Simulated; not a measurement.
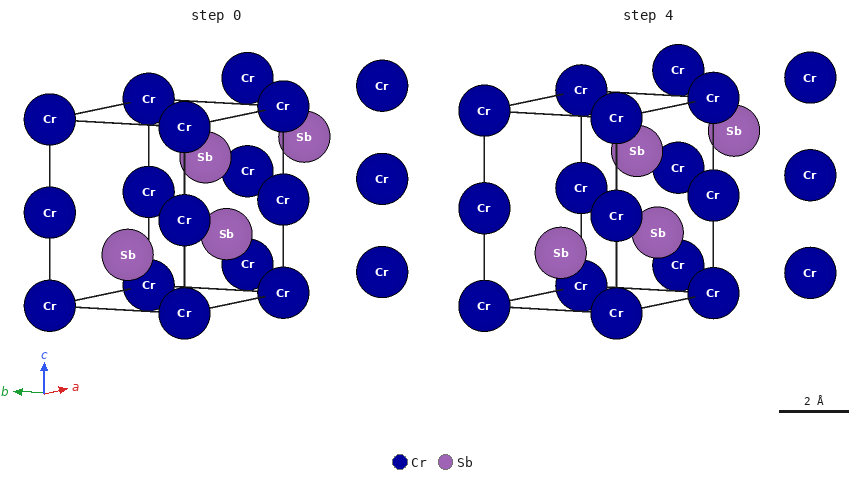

The structure of solid CrSb (a generated structure, set up in P6_3/mmc) before (left) and after (right) a relaxation, at one scale.

The picture is a spheres-only view of the cell of the calculation, repeated 2 × 1 × 1 with one cell outlined, seen from a free direction.

Case: Mn → Cr on all its sites, cell and atoms relaxed.

Computed with an electronic-structure code, DFT PBE, scalar-relativistic, plane waves, PAW. Set-up: plane-wave cutoff 420 eV; k-point mesh 12 × 12 × 8; occupations gaussian; smearing width 0.1 eV; collinear spin; cell and atoms relaxed; force threshold 0.01 eV/Å; at most 60 steps.

Summarise the run.

The atoms keep their places relative to the cell (all moves are under 0.005 Å). The drawn cell changes as follows: a = b 4.097 → 4.017 Å (−1.9 %), c 5.597 → 5.865 Å (+4.8 %); the volume changes by +0.8 %. Near-neighbour distances that change, for instance: Cr–Cr 2.799 → 2.933 Å, Cr–Sb 2.748 → 2.744 Å. Among the angles between lasting bonds that change: Cr–Sb–Cr 61.2° → 64.6°, Cr–Sb–Cr 96.4° → 94.1°. The space group stays P6_3/mmc (No. 194). The energy falls by 15.9 meV per atom in 3 accepted moves (4 points after the start). All forces vanish by symmetry, so only the cell relaxes. Pressure: 0.24 GPa at the start and 0.02 GPa at the end. At 1 point the geometry stayed and the basis and grid were re-selected for the new cell (energy shift of 0.2 meV per atom at most each time). The run may lie on a higher electronic state than the lowest, so the end point isn't shown to be the ground-state structure.

The PBE cell relaxation behind this (4 atoms in its input) took 1.8 min of wall time on one thread of Intel Xeon 6975P-C (Granite Rapids), with a peak memory of 0.74 GiB. The command was `dft run input.yaml --threads 1 --pin off --max-ram 2560MiB --backend cpu --events-out ev --progress --plain --runs-dir out`. The host was shared, so the time is rough. The program was a development build.
